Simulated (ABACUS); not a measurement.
# A series of single points on WC

System: WC (P-6m2, 2 atoms in the cell).
Method: Kohn-Sham DFT of a periodic cell, PBE, PseudoDojo NC SR 0.4.1 PBE standard, no spin polarisation (ABACUS 3.10.1).

The 7 runs differ only in the geometry, by an even scaling of the cell at fixed fractional positions. The structure derives from an entry of the Crystallography Open Database.

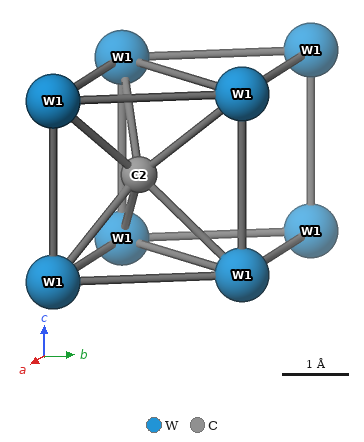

Figure 1. The structure of run 4 (ball-and-stick view of the cell of the calculation, seen slightly off an axis; atoms are numbered from 1 in the order of the input).

### Input of run 4
```
INPUT_PARAMETERS
suffix              WC
calculation         scf
basis_type          lcao
pseudo_dir          ./
orbital_dir         ./
symmetry            1
dft_functional      pbe
ecutwfc             100
pseudo_rcut         10
nspin               1
nbands              13
ks_solver           genelpa
smearing_method     fd
smearing_sigma      0.00367493
scf_thr             1e-07
scf_nmax            100
mixing_type         broyden
mixing_beta         0.7
cal_force           1
cal_stress          1
out_mul             1
```

### File STRU of run 4
```
ATOMIC_SPECIES
W 183.8400 W.upf
C 12.0110 C.upf

NUMERICAL_ORBITAL
W_confined-atom_7au_3s2p2d1f.orb
C_confined-atom_6au_2s2p1d.orb

LATTICE_CONSTANT
1.8897261246

LATTICE_VECTORS
2.9065000000 0.0000000000 0.0000000000
-1.4532500000 2.5171028361 0.0000000000
0.0000000000 0.0000000000 2.8366000000

ATOMIC_POSITIONS
Direct

W
0.0
1
0.0000000000 0.0000000000 0.0000000000 1 1 1

C
0.0
1
0.6666666667 0.3333333333 0.5000000000 1 1 1
```

### File KPT of run 4
```
K_POINTS
0
Gamma
10 10 9 0 0 0
```

Command:
```bash
OMP_NUM_THREADS=1 mpirun -np 4 abacus > log
```

Run 3 differs from it as follows:
```diff
-2.9065000000 0.0000000000 0.0000000000
--1.4532500000 2.5171028361 0.0000000000
-0.0000000000 0.0000000000 2.8366000000
+2.8869927008 0.0000000000 0.0000000000
+-1.4434963504 2.5002090195 0.0000000000
+0.0000000000 0.0000000000 2.8175618425
```

### Results, with one run withheld

```tsv
run	volume per atom (Å³)	free energy per atom, from the lowest run given (meV)	pressure (GPa)
1	9.754	90.72	37.61
2	9.961	49.20	26.70
3	10.169	?	?
4	10.376	5.08	8.00
5	10.584	0.00	0.01
6	10.791	4.69	−7.19
7	10.999	18.30	−13.68
```

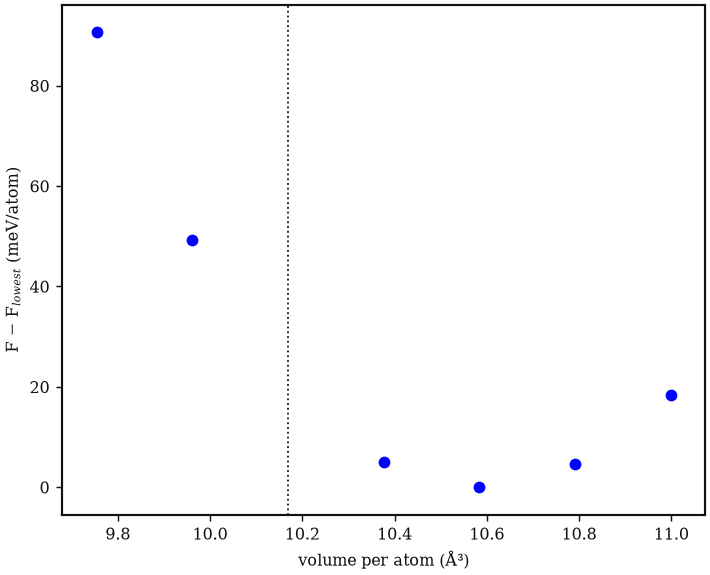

Figure 2. Free energy per atom of the runs given; the dotted line marks run 3.

Estimate the energy of run 3 from the others.

A cubic polynomial in V^(−2/3) (the Birch–Murnaghan form), fitted to the 6 runs given, misses them by at most 0.02 meV per atom. With x = V^(−2/3) − 0.20995 Å⁻², it reads F = 4.1749 + 3348.9 x + 6.7118e+05 x² + 6.3058e+05 x³ (meV per atom). At run 3 it gives 21.02 meV per atom, and the run itself gives 21.07. The slope of the fit gives a pressure −dF/dV of 16.85 GPa there, and the run prints 16.87 GPa. The fit has its minimum at 10.584 Å³ per atom, where V d²F/dV² gives 386 GPa. Cell shape and fractional positions are held, so this is the stiffness under even scaling; the relaxed bulk modulus wasn't computed.

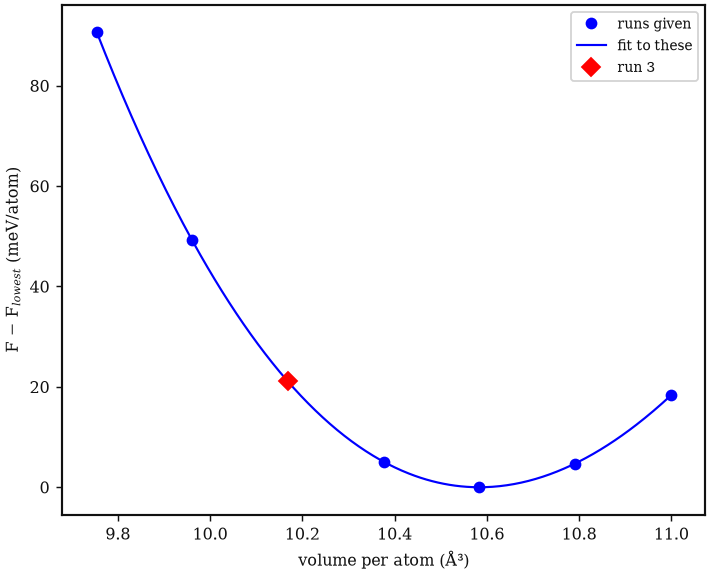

Figure 3. The fit and the withheld run.

### Some lines of the output (run 3)
```
[...]
 E_Fermi        1.5898438854         21.6309357722
 E_Fermi        1.5301068694         20.8181719727
 E_Fermi        1.5489804768         21.0749605751
 E_Fermi        1.5435001619         21.0003970655
 E_Fermi        1.5451891557         21.0233770059
 E_Fermi        1.5455476345         21.0282543592
 E_Fermi        1.5455556480         21.0283633887
 E_Fermi        1.5455558521         21.0283661664
 E_KS(sigma->0) -163.7588536461      -2228.0535075354
 E_Fermi        1.5455561483         21.0283701965
 final etot is -2228.0544234 eV
 EFERMI = 21.028370196 eV
 TOTAL-PRESSURE: 168.668530 KBAR
 !FINAL_ETOT_IS -2228.0544233634145712 eV
```

Notes: Points of doubt noted for this run: home made orbitals. Spin–orbit coupling is left out, which matters for W.

Wall time of the runs with 2 atoms in the input: PBE equation of state (6 runs), 5.2 to 5.7 s each; PBE single point, 5.6 s. They ran on 4 MPI ranks of AMD EPYC 7B13 (Zen 3). This isn't a like-for-like benchmark. The hosts were shared with other jobs.
